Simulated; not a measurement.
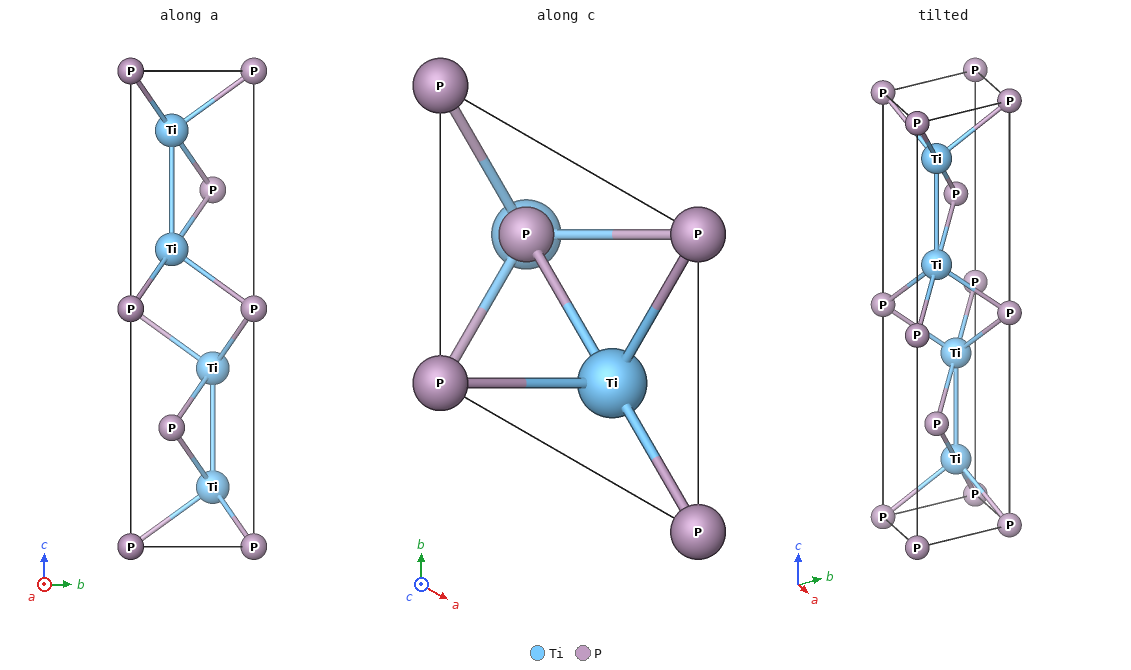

Shown here is a ball-and-stick view of the crystal, taken along the a axis, along the c axis and slightly off an axis. The frame is the conventional unit cell; atoms at its boundary are shown with their periodic copies.

Pairs joined by sticks: P–Ti up to 3.16 Å, Ti–Ti up to 2.94 Å (cut-off distances).

> Count the atoms and give the formula.

TiP. The cell holds 4 Ti, 4 P, counting shared atoms by their share.

> Which of the Bravais lattices applies?

Primitive hexagonal.

> Which of the 230 space groups is it?

P6_3/mmc (No. 194), with Ti on 4f, P on 2a and P on 2d.

The model was built from a structure as deposited in the Crystallography Open Database. Earlier steps of the study may have refined or changed the cell and positions. It was run through an electronic-structure code as a DFT input.

At this level of theory the cell isn't at rest (force components up to 1.1 eV/Å), so its distances can differ from those at equilibrium, the more so the softer the solid.

Run time: the run behind this (8 atoms in its input) needed 9.5 s on 2 threads (processor not recorded). The program was a development build.
